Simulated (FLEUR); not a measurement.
# A series of single points on Cr₂C

System: Cr₂C (3 atoms in the cell).
Method: Kohn-Sham DFT of a periodic cell, LDA, all-electron, spin-polarised (FLEUR MaX-R8.1 (later development tree)).

The 5 runs differ only in the geometry, by an even scaling of the cell at fixed fractional positions. The structure derives from a Materials Project entry.

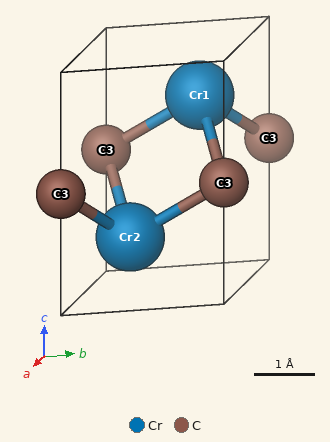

Figure 1. The structure of run 3 (ball-and-stick view of the cell of the calculation, seen slightly off an axis; atoms are numbered from 1 in the order of the input). An atom can appear more than once, as a periodic image.

## Input of run 3
```
<?xml version="1.0" encoding="UTF-8" standalone="no"?>
<fleurInput fleurInputVersion="0.39">
   <comment>
      Cr2C                                                                                                
   </comment>
   <calculationSetup>
      <cutoffs Kmax="5.24" Gmax="16.2" GmaxXC="16.2" numbands="0"/>
      <scfLoop itmax="60" minDistance="0.00001" maxIterBroyd="15" imix="Anderson" alpha="0.05" precondParam="0.0" spinf="2.0" sdNocoIR="T"/>
      <coreElectrons ctail="T" frcor="F" kcrel="0" coretail_lmax="0"/>
      <xcFunctional name="vwn" relativisticCorrections="F"/>
      <magnetism jspins="2"/>
      <soc l_soc="F" theta="0.0" phi="0.0" spav="F"/>
      <expertModes spex="0" secvar="F"/>
      <geometryOptimization l_f="F" forcealpha="1.0" forcemix="BFGS" epsdisp="0.00001" epsforce="0.00001"/>
      <ldaU l_linMix="F" mixParam="0.05" spinf="1.0"/>
   </calculationSetup>
   <cell>
      <bzIntegration valenceElectrons="32.0" mode="hist" fermiSmearingEnergy="0.00183747">
         <kPointListSelection listName="default-1"/>
         <!-- k-points included here -->
         <xi:include xmlns:xi="http://www.w3.org/2001/XInclude" href="kpts.xml"> </xi:include>
      </bzIntegration>
      <!-- symmetry operations included here -->
      <xi:include xmlns:xi="http://www.w3.org/2001/XInclude" href="sym.xml"> </xi:include>
      <bulkLattice scale="1.0000000000">
         <bravaisMatrix>
            <row-1>    5.3205922778819401     0.0000000000000000     0.0000000000000000</row-1>
            <row-2>   -2.6602961389409701     4.6077680758510633     0.0000000000000000</row-2>
            <row-3>    0.0000000000000000     0.0000000000000000     7.9952724394963495</row-3>
         </bravaisMatrix>
      </bulkLattice>
   </cell>
   <atomSpecies>
      <species name="Chromium (3.001" element="Cr" atomicNumber="24">
         <mtSphere radius="1.87" gridPoints="639" logIncrement="0.019"/>
         <atomicCutoffs lmax="8" lnonsphr="8"/>
         <electronConfig flipSpins="F">
            <coreConfig>(1s1/2) (2s1/2) (2p1/2) (2p3/2)</coreConfig>
            <valenceConfig>(3s1/2) (3p1/2) (3p3/2) (4s1/2) (3d3/2) (3d5/2)</valenceConfig>
            <stateOccupation state="(4s1/2)" spinUp="0.5" spinDown="0.5"/>
            <stateOccupation state="(3d3/2)" spinUp="1.0005" spinDown="0.9995"/>
            <stateOccupation state="(3d5/2)" spinUp="3.0" spinDown="0.0"/>
         </electronConfig>
         <energyParameters s="4" p="4" d="3" f="4"/>
         <lo type="SCLO" l="0" n="3" eDeriv="0"/>
         <lo type="SCLO" l="1" n="3" eDeriv="0"/>
         <lo type="SCLO" l="1" n="3" eDeriv="1"/>
         <lo type="SCLO" l="2" n="3" eDeriv="2"/>
         <lo type="SCLO" l="3" n="4" eDeriv="2"/>
      </species>
      <species name="Carbon (C)" element="C" atomicNumber="6">
         <mtSphere radius="1.43" gridPoints="489" logIncrement="0.021"/>
         <atomicCutoffs lmax="8" lnonsphr="8"/>
         <electronConfig flipSpins="F">
            <coreConfig>(1s1/2)</coreConfig>
            <valenceConfig>(2s1/2) (2p1/2) (2p3/2)</valenceConfig>
            <stateOccupation state="(2p1/2)" spinUp="0.333333" spinDown="0.333333"/>
            <stateOccupation state="(2p3/2)" spinUp="0.666667" spinDown="0.666667"/>
         </electronConfig>
         <energyParameters s="2" p="2" d="3" f="4"/>
         <lo type="SCLO" l="0" n="2" eDeriv="2"/>
         <lo type="SCLO" l="1" n="2" eDeriv="2"/>
         <lo type="SCLO" l="2" n="3" eDeriv="2"/>
      </species>
   </atomSpecies>
   <atomGroups>
      <atomGroup species="Chromium (3.001">
         <relPos label="                   1">1.000/3.000 -1.000/3.000 -.2467073000</relPos>
         <relPos label="                   2">-1.000/3.000 1.000/3.000 .2467073000</relPos>
         <force calculate="T" relaxXYZ="TTT"/>
      </atomGroup>
      <atomGroup species="Carbon (C)">
         <relPos label="                   3">.0000000000 .0000000000 1.000/2.000</relPos>
         <force calculate="T" relaxXYZ="TTT"/>
      </atomGroup>
   </atomGroups>
   <output dos="F" band="F" slice="F">
      <checks vchk="F" cdinf="F"/>
      <bandDOS minEnergy="-.5*Htr" maxEnergy="0.5*Htr" sigma="0.015" storeEVData="T"/>
      <vacuumDOS vacdos="F" integ="F" star="F" nstars="0" locx1="0.0" locy1="0.0" locx2="0.0" locy2="0.0" nstm="0" tworkf="0.0"/>
      <unfoldingBand unfoldBand="F" supercellX="1" supercellY="1" supercellZ="1"/>
      <plotting iplot="0" polar="F">
         <plot TwoD="T" vec1="  1.0  0.0  0.0" vec2="  0.0  1.0  0.0" vec3="  0.0  0.0  1.0" zero="  0.0  0.0  0.0" file="plot"/>
      </plotting>
      <chargeDensitySlicing numkpt="0" minEigenval="0.0" maxEigenval="0.0" nnne="0" pallst="F"/>
      <specialOutput eonly="F"/>
      <moessbauerParams electricFieldGradient="T" isomerShift="T" coreHyperfine="T" valenceHyperfine="T"/>
      <magneticCircularDichroism mcd="F" energyLo="-10.0" energyUp="0.0"/>
   </output>
  <!-- We include the file relax.xml here to enable relaxations (see documentation) -->
  <xi:include xmlns:xi="http://www.w3.org/2001/XInclude" href="relax.xml"> <xi:fallback/> </xi:include>
</fleurInput>
```

Command:
```bash
inpgen -f crystal.txt -profile fastHighL; fleur_MPI
```

Run 2 has the same physical settings and fractional positions; its lattice vectors (Å) are:
```
   2.777484    0.000000    0.000000
  -1.388742    2.405371    0.000000
   0.000000    0.000000    4.173734
```

## Results, with one run withheld

```tsv
run	volume per atom (Å³)	free energy per atom, from the lowest run given (meV)
1	9.101	0.00
2	9.295	?
3	9.682	10.57
4	10.069	52.85
5	10.263	82.40
```

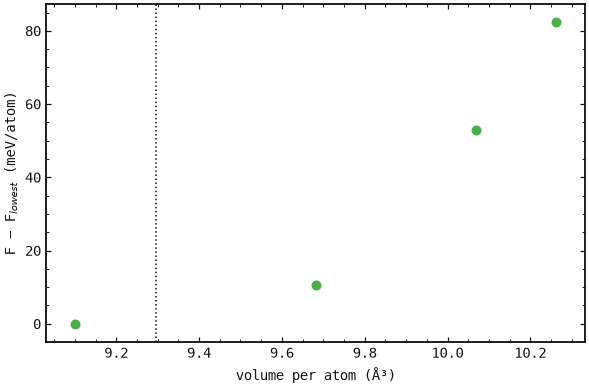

Figure 2. Free energy per atom of the runs given; the dotted line marks run 2.

Estimate the energy of run 2 from the others.

A quadratic polynomial in V^(−2/3) (the Birch–Murnaghan form), fitted to the 4 runs given, misses them by at most 0.08 meV per atom. With x = V^(−2/3) − 0.21894 Å⁻², it reads F = 17.239 − 6044.3 x + 4.2003e+05 x² (meV per atom). At run 2 it gives −4.50 meV per atom, and the run itself gives −4.57. The fit has its minimum at 9.299 Å³ per atom, where V d²F/dV² gives 329 GPa. Cell shape and fractional positions are held, so this is the stiffness under even scaling; the relaxed bulk modulus wasn't computed.

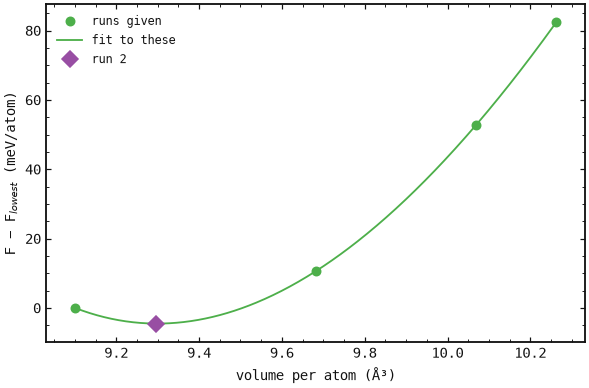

Figure 3. The fit and the withheld run.

## Output (run 2)
```
Welcome to FLEUR        (www.flapw.de)
      MaX-Release 8.1          (www.max-centre.eu)

 ========== k-point set info ==========
 Selected k-point list: default-1
 k-point list type: mesh
 11 x 11 x 6
 Number of k points: 84

 ------------Calculation Setup---------------------------
 Number of MPI-tasks      :            1
 Number of PE/node        :            1
 Number of OMP-threads    :            1
 Most efficient MPI parallelization for:
           1           2           3           4           6           7          12          14          21          28          42          84
 Additional eigenvalue parallelization possible
 Number of basis functions:          587
 Approximate size of matrices (H+S) per k-point:         0.005 GB
 --------------------------------------------------------

 Iteration:     1   Distance:      53.05961450 me/bohr^3

 Iteration:     2   Distance:      43.12424936 me/bohr^3

 Iteration:     3   Distance:      25.53190714 me/bohr^3

 Iteration:     4   Distance:      26.53916833 me/bohr^3

 Iteration:     5   Distance:      13.88953609 me/bohr^3

 Iteration:     6   Distance:      18.85802354 me/bohr^3

 Iteration:     7   Distance:      19.25619068 me/bohr^3

 Iteration:     8   Distance:       5.88887298 me/bohr^3

 Iteration:     9   Distance:       5.01448218 me/bohr^3

 Iteration:    10   Distance:       2.94199886 me/bohr^3

 Iteration:    11   Distance:       3.45172528 me/bohr^3

 Iteration:    12   Distance:       0.95602820 me/bohr^3

 Iteration:    13   Distance:       0.93448233 me/bohr^3

 Iteration:    14   Distance:       0.33532420 me/bohr^3

 Iteration:    15   Distance:       0.32861217 me/bohr^3

 Iteration:    16   Distance:       0.31919326 me/bohr^3

 Iteration:    17   Distance:       0.08484717 me/bohr^3

 Iteration:    18   Distance:       0.03620139 me/bohr^3

 Iteration:    19   Distance:       0.03057731 me/bohr^3

 Iteration:    20   Distance:       0.01661680 me/bohr^3

 Iteration:    21   Distance:       0.01184385 me/bohr^3

 Iteration:    22   Distance:       0.00446445 me/bohr^3

 Iteration:    23   Distance:       0.00286789 me/bohr^3

 Iteration:    24   Distance:       0.00042276 me/bohr^3

 Iteration:    25   Distance:       0.00025023 me/bohr^3

 Iteration:    26   Distance:       0.00013269 me/bohr^3

 Iteration:    27   Distance:       0.00003045 me/bohr^3

 Iteration:    28   Distance:       0.00001306 me/bohr^3

 Iteration:    29   Distance:       0.00000726 me/bohr^3

 ********************************************************************
 Run finished successfully
 Stop message:
   all done
 ********************************************************************
```

Timing: 5 timed runs behind this (LDA equation of state; inputs of 3 atoms) took 5.6 to 6.9 min of wall time each (median 6.5 min), on one thread of Arm Neoverse V2. The hosts were shared with other jobs, which can slow a run.
